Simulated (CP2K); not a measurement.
# Energy of Sn along an even scaling of the cell

System: Sn (1 atom in the cell).
Method: Kohn-Sham DFT of a periodic cell, PBEsol, GTH-PBE with UZH-TZVP basis, no spin polarisation (CP2K 2026.2).

The 6 runs differ only in the geometry, by an even scaling of the cell at fixed fractional positions. The structure derives from a Materials Project entry.

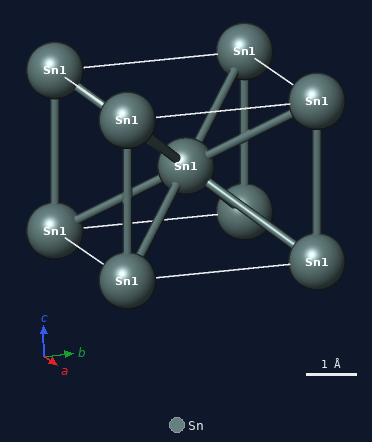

Figure 1. The structure of run 4 (ball-and-stick view of the cell 2 times as large as that of the calculation, set on its symmetry axes, seen slightly off an axis; atoms are numbered from 1 in the order of the input).

### Input of run 4
```
&GLOBAL
  PROJECT sn_eos
  RUN_TYPE ENERGY_FORCE
  PRINT_LEVEL LOW
&END GLOBAL
&FORCE_EVAL
  METHOD QS
  STRESS_TENSOR ANALYTICAL
  &DFT
    BASIS_SET_FILE_NAME BASIS_MOLOPT_UZH
    POTENTIAL_FILE_NAME POTENTIAL_UZH
    WFN_RESTART_FILE_NAME previous-RESTART.kp
    &MGRID
      CUTOFF 450
      REL_CUTOFF 60
      NGRIDS 5
    &END MGRID
    &QS
      METHOD GPW
      EPS_DEFAULT 1.0E-10
    &END QS
    &KPOINTS
      SCHEME MONKHORST-PACK 10 10 10
      GAMMA_CENTERED T
      SYMMETRY T
      SYMMETRY_BACKEND SPGLIB
    &END KPOINTS
    &SCF
      SCF_GUESS RESTART
      EPS_SCF 1.0E-6
      MAX_SCF 100
      ADDED_MOS 8
      CHOLESKY OFF
      EPS_EIGVAL 1.0E-7
      &DIAGONALIZATION ON
        ALGORITHM STANDARD
      &END DIAGONALIZATION
      &MIXING ON
        METHOD BROYDEN_MIXING
        ALPHA 0.4
        BETA 1.5
        NBUFFER 8
      &END MIXING
      &SMEAR ON
        METHOD METHFESSEL_PAXTON
        SIGMA [eV] 0.1
      &END SMEAR
    &END SCF
    &XC
      &XC_FUNCTIONAL
        &GGA_X_PBE_SOL
        &END GGA_X_PBE_SOL
        &GGA_C_PBE_SOL
        &END GGA_C_PBE_SOL
      &END XC_FUNCTIONAL
    &END XC
    &PRINT
      &KPOINTS ON
      &END KPOINTS
      &MULLIKEN ON
      &END MULLIKEN
      &MO ON
        ENERGIES T
        OCCUPATION_NUMBERS T
        &EACH
          QS_SCF 0
        &END EACH
        ADD_LAST NUMERIC
      &END MO
    &END PRINT
  &END DFT
  &SUBSYS
    &CELL
      A 3.3375794646 0.0000000000 0.0000000000
      B -1.6628464733 2.8938518083 0.0000000000
      C -0.8373664956 -1.4469259042 2.8887124229
      PERIODIC XYZ
    &END CELL
    &COORD
      Sn  0.0000000000 0.0000000000 0.0000000000
    &END COORD
    &KIND Sn
      BASIS_SET TZVP-MOLOPT-PBE-GTH-q4
      POTENTIAL GTH-PBE-q4
    &END KIND
    &PRINT
      &ATOMIC_COORDINATES ON
      &END ATOMIC_COORDINATES
      &CELL ON
      &END CELL
    &END PRINT
  &END SUBSYS
  &PRINT
    &FORCES ON
    &END FORCES
    &STRESS_TENSOR ON
    &END STRESS_TENSOR
  &END PRINT
&END FORCE_EVAL
```

Command:
```bash
OMP_NUM_THREADS=1 cp2k.psmp -i sn_eos.inp -o sn_eos.out
```

Lattice vectors (Å) and fractional positions of run 4:
```
   3.337579    0.000000    0.000000
  -1.662846    2.893852    0.000000
  -0.837366   -1.446926    2.888712
Sn  0.000000  0.000000  0.000000
```

Run 5 differs from it as follows:
```diff
-      A 3.3375794646 0.0000000000 0.0000000000
-      B -1.6628464733 2.8938518083 0.0000000000
-      C -0.8373664956 -1.4469259042 2.8887124229
+      A 3.3592526658 0.0000000000 0.0000000000
+      B -1.6736444802 2.9126435804 0.0000000000
+      C -0.8428040927 -1.4563217902 2.9074708214
```

### Results, with one run withheld

```tsv
run	volume per atom (Å³)	free energy per atom, from the lowest run given (meV)	pressure (GPa)
1	25.712	33.04	5.15
2	26.259	18.06	3.65
3	26.806	7.95	2.31
4	27.901	0.00	0.13
5	28.448	?	?
6	28.995	5.09	−1.55
```

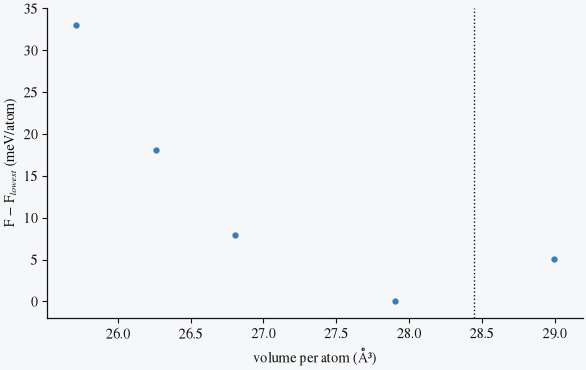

Figure 2. Free energy per atom of the runs given; the dotted line marks run 5.

What should run 5 give?

A cubic polynomial in V^(−2/3) (the Birch–Murnaghan form), fitted to the 5 runs given, misses them by under 0.01 meV per atom. With x = V^(−2/3) − 0.11086 Å⁻², it reads F = 4.4081 + 3837.3 x + 8.4715e+05 x² + 7.4636e+06 x³ (meV per atom). At run 5 it gives 1.13 meV per atom, and the run itself gives 1.11. The slope of the fit gives a pressure −dF/dV of −0.76 GPa there, and the run prints −0.76 GPa. The fit has its minimum at 27.972 Å³ per atom, where V d²F/dV² gives 47.7 GPa. Cell shape and fractional positions are held, so this is the stiffness under even scaling; the relaxed bulk modulus wasn't computed.

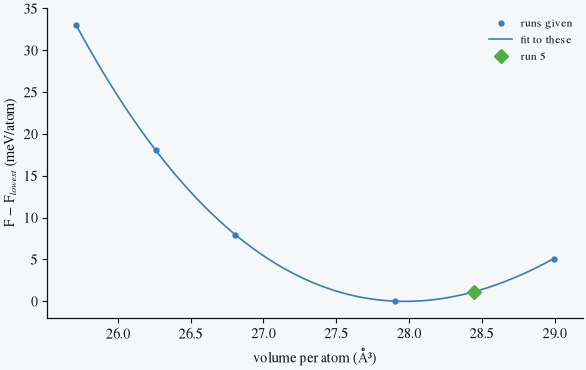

Figure 3. The fit and the withheld run.

### Some lines of the output (run 5)
```
[...]
 MO| Band gap:            0.065259 a.u.          1.775794 eV
 MO| Band gap:            0.129715 a.u.          3.529717 eV
 MO| Band gap:            0.193322 a.u.          5.260572 eV
 MO| Band gap:            0.230644 a.u.          6.276154 eV
 MO| Band gap:            0.011959 a.u.          0.325409 eV
 MO| Band gap:            0.000000 a.u.          0.000001 eV
 MO| Band gap:            0.027753 a.u.          0.755201 eV
 MO| Band gap:            0.053647 a.u.          1.459815 eV
 MO| Band gap:            0.107592 a.u.          2.927720 eV
 MO| Band gap:            0.065974 a.u.          1.795237 eV
 MO| Band gap:            0.067773 a.u.          1.844201 eV
 MO| Band gap:            0.112653 a.u.          3.065451 eV
 MO| Band gap:            0.065063 a.u.          1.770456 eV
 MO| Band gap:            0.050182 a.u.          1.365526 eV
```

Time and hardware: 6 timed runs behind this (PBEsol single point) took 12 to 16 s of wall time each (median 14 s), on one thread of Arm Neoverse V1. The hosts were shared, so the times are rough.
